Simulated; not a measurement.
**Zr2SN2: a relaxation**

Aim: relax the cell and atoms of Zr2SN2.

Computed with an electronic-structure code (DFT PBE, scalar-relativistic, plane waves, PAW, unless a step's input says otherwise).

**1. The system as given**

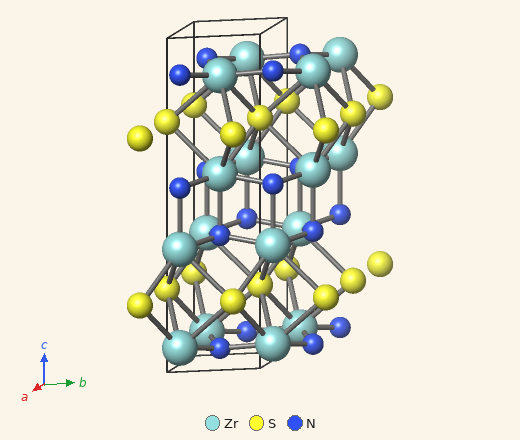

Start, viewed slightly off an axis; zirconium light teal, sulfur yellow, nitrogen blue. 2×2×1 cells are drawn. Atoms on the faces are drawn again on the opposite ones.

As a file:

```cif
data_structure
_symmetry_space_group_name_H-M 'P6_3/mmc'
_symmetry_Int_Tables_number 194
_cell_length_a 3.6110
_cell_length_b 3.6110
_cell_length_c 12.8180
_cell_angle_alpha 90.000
_cell_angle_beta 90.000
_cell_angle_gamma 120.000
_cell_volume 144.75
loop_
_atom_site_label
_atom_site_type_symbol
_atom_site_symmetry_multiplicity
_atom_site_Wyckoff_symbol
_atom_site_fract_x
_atom_site_fract_y
_atom_site_fract_z
_atom_site_occupancy
Zr1 Zr 4 f 0.33333 0.66667 0.89750 1
S1 S 2 b 0.00000 0.00000 0.25000 1
N1 N 4 f 0.33333 0.66667 0.08090 1
```

The structure comes from the Crystallography Open Database.

**2. Quick check of gap, pressure and forces**

input.yaml reads:

```yaml
crystal:
  lattice:
    - [3.6110009816, 0.0, 0.0]
    - [-1.8055004908, 3.1272185832, 0.0]
    - [0.0, 0.0, 12.818]
  atoms:
    - { symbol: Zr, position: [0.3333333333, 0.6666666667, 0.8975] }
    - { symbol: Zr, position: [0.6666666667, 0.3333333333, 0.3975] }
    - { symbol: Zr, position: [0.3333333333, 0.6666666667, 0.6025] }
    - { symbol: Zr, position: [0.6666666667, 0.3333333333, 0.1025] }
    - { symbol: S, position: [0.0, 0.0, 0.25] }
    - { symbol: S, position: [0.0, 0.0, 0.75] }
    - { symbol: "N", position: [0.3333333333, 0.6666666667, 0.0809] }
    - { symbol: "N", position: [0.6666666667, 0.3333333333, 0.5809] }
    - { symbol: "N", position: [0.3333333333, 0.6666666667, 0.4191] }
    - { symbol: "N", position: [0.6666666667, 0.3333333333, 0.9191] }
basis:
  ecutwfc: 420
kpoints:
  mp_grid: { grid: [6, 6, 2] }
hamiltonian:
  xc: pbe
scf:
  occupations: { method: gaussian, width: 0.1 }
output:
  forces: true
  stress: true
  eigenvalues: true
```

On the command line:

```sh
> dft run input.yaml --threads 4 --pin off --max-ram 2560MiB --backend cpu --events-out ev --progress --plain --runs-dir out
```

The log of the run, shortened:

```text
[...]
Pseudopotentials: kind: paw
Pseudopotential: Zr, paw, valence charge 12, recommended cutoff 420 eV (normal), Zr.paw
Pseudopotential: S, paw, valence charge 6, recommended cutoff 420 eV (normal), S.paw
Pseudopotential: N, paw, valence charge 5, recommended cutoff 420 eV (normal), N.paw
Functional definition: PBE
[...]
Crystal: 10 atoms, lattice volume = 144.746 Å³
Basis set: ecut = 420 eV, 2803 PW (Γ), exchange–correlation on 50×50×180 points (8 copies of the dense FFT grid, shifted against one another)
Bands: 50, of which v1, the nominal top of the filled ones, is band 40 counted from 1 (39 counted from 0)
Symmetry: 24 space group operations
[...]
Fermi energy:    12.720196 eV
[...]
--- Forces (eV/Å), atoms counted from 1 ---
  atom   1  Zr     0.00000000    -0.00000000    -0.84931255
  atom   2  Zr     0.00000000     0.00000000    -0.84931255
  atom   3  Zr     0.00000000    -0.00000000     0.84931255
  atom   4  Zr     0.00000000     0.00000000     0.84931255
  atom   5  S     -0.00000000     0.00000000     0.00000000
  atom   6  S      0.00000000    -0.00000000    -0.00000000
  atom   7  N      0.00000000    -0.00000000    -2.19321863
  atom   8  N     -0.00000000     0.00000000    -2.19321863
[...]
--- Stress (GPa, compression-positive) ---
        4.884244       0.000000      -0.000000
        0.000000       4.884244      -0.000000
       -0.000000      -0.000000      -1.169610
  P = ⅓ Tr σ = 2.8663 GPa (28.663 kbar)
--- Band table (eV; the first three rows and the last of 14) ---
[...]
```

It took 1.4 s on 4 threads of Intel Xeon at 2.30GHz, shared host; peak memory 0.62 GiB.

From the probe: pressure 2.9 GPa, largest force 2.19 eV/Å, gap on this mesh 0.42 eV. Stress or forces are large, so a loose relaxation on a coarse mesh comes first.

[end of part 1 of 3]
